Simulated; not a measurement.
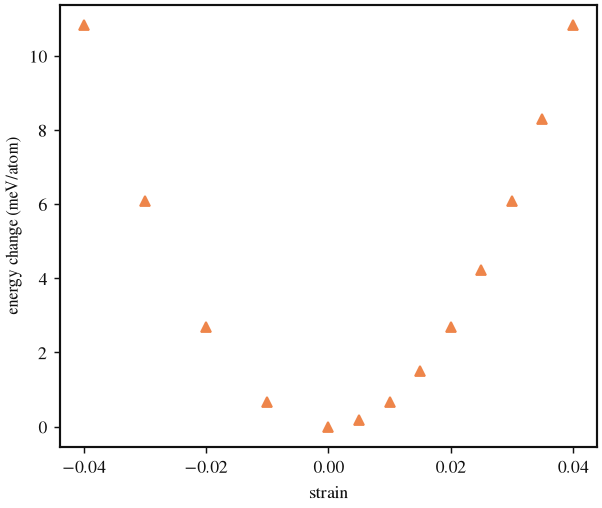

The figure shows the energy change against strain.

Method: homogeneous strain of a crystal along one Voigt pattern with engineering shear, fractional coordinates fixed, by plane-wave density functional theory with PAW datasets, free energies less that of the undisturbed cell, pressure positive in compression; scalar-relativistic. Level: LDA, no spin polarisation.

For which of these solids was it computed?
A. C, R-3m (No. 166), 8.6 Å³/atom, strain pattern [0, 0, 0, 0, 0, 1]
B. Al₂O₃, R3m (No. 160), 9.0 Å³/atom, strain pattern [1, 0, 0, 0, 0, 0]
C. AlGaN₂, P-4m2 (No. 115), 10.9 Å³/atom, strain pattern [0, 0, 0, 1, 0, 0]

C, AlGaN₂: energy change from 0.00 meV/atom to 10.83 meV/atom. The others give: C, energy change from 0.00 meV/atom to 20.50 meV/atom; Al₂O₃, energy change from 0 meV/atom to 414 meV/atom.

For Al₂O₃, limits of the calculation: reference crystal is not relaxed.

For AlGaN₂, limits of the calculation: reference crystal is not relaxed.

Cost: 28 of the runs behind this (LDA single point; inputs of 2 to 5 atoms) needed 2.8 to 90 s of wall time each (median 6.4 s), on one thread of Intel Xeon at 2.5 GHz (Skylake/Cascade Lake) or virtual AMD Turin (Zen 5). The hosts were shared, so the times are rough. The program was a development build.
